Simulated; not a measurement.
The structure in question:

```yaml
crystal:
  lattice:
    - [5.60787, 0.00000, 0.00000]
    - [0.00000, 5.60787, 0.00000]
    - [0.00000, 0.00000, 5.60787]
  atoms:
    - { symbol: Ba, position: [0.00000, 0.00000, 0.00000] }
    - { symbol: O, position: [0.50000, 0.00000, 0.00000] }
    - { symbol: Ba, position: [0.00000, 0.50000, 0.50000] }
    - { symbol: O, position: [0.50000, 0.50000, 0.50000] }
    - { symbol: Ba, position: [0.50000, 0.00000, 0.50000] }
    - { symbol: O, position: [0.00000, 0.00000, 0.50000] }
    - { symbol: Ba, position: [0.50000, 0.50000, 0.00000] }
    - { symbol: O, position: [0.00000, 0.50000, 0.00000] }
```

Question: What would you see if this were drawn?

Answer: The formula is BaO. Space group: Fm-3m (No. 225). Lattice: face-centred cubic. It adopts the structure known as rock salt (NaCl type). Atoms per cell: 8 (4 Ba, 4 O). Around each Ba lie six O in an octahedral arrangement at 2.80 Å. Around each O lie six Ba in an octahedral arrangement at 2.80 Å. The bonds build a three-dimensional framework.

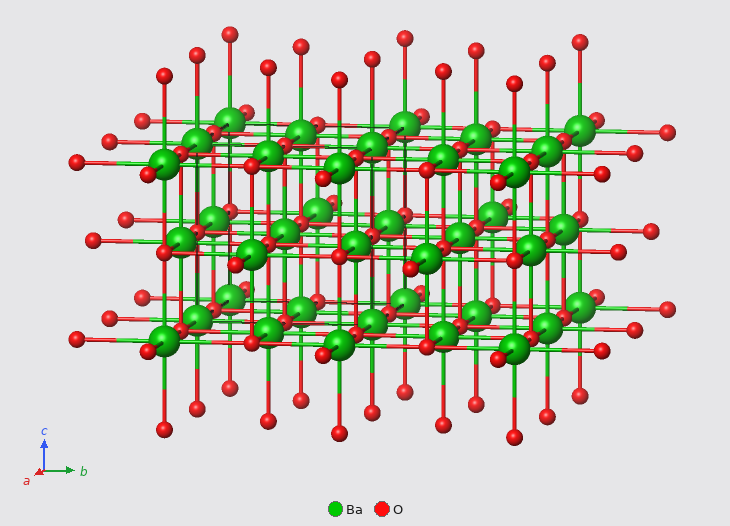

Shown here is a ball-and-stick view of the crystal, taken slightly off an axis. The structure is repeated 2×2×1 times; solid lines mark one conventional unit cell. Some neighbours outside the box are added.

Its origin is a structure as deposited in the Crystallography Open Database. The cell was then strained or its atoms displaced on purpose. It was run through an electronic-structure code as a DFT input.

At this level of theory the cell isn't at rest (stretched, at -7 GPa), so its distances can differ from those at equilibrium, the more so the softer the solid.

The run behind this (2 atoms in its input) took 3.6 s of wall time on one thread of Intel Xeon 6975P-C (Granite Rapids), with a peak memory of 0.31 GiB. Launch command: `dft run input.yaml --threads 1 --pin off --max-ram 3072MiB --backend cpu --events-out ev --progress --plain --runs-dir out`. The host was shared, so the time is rough. The program was a development build.
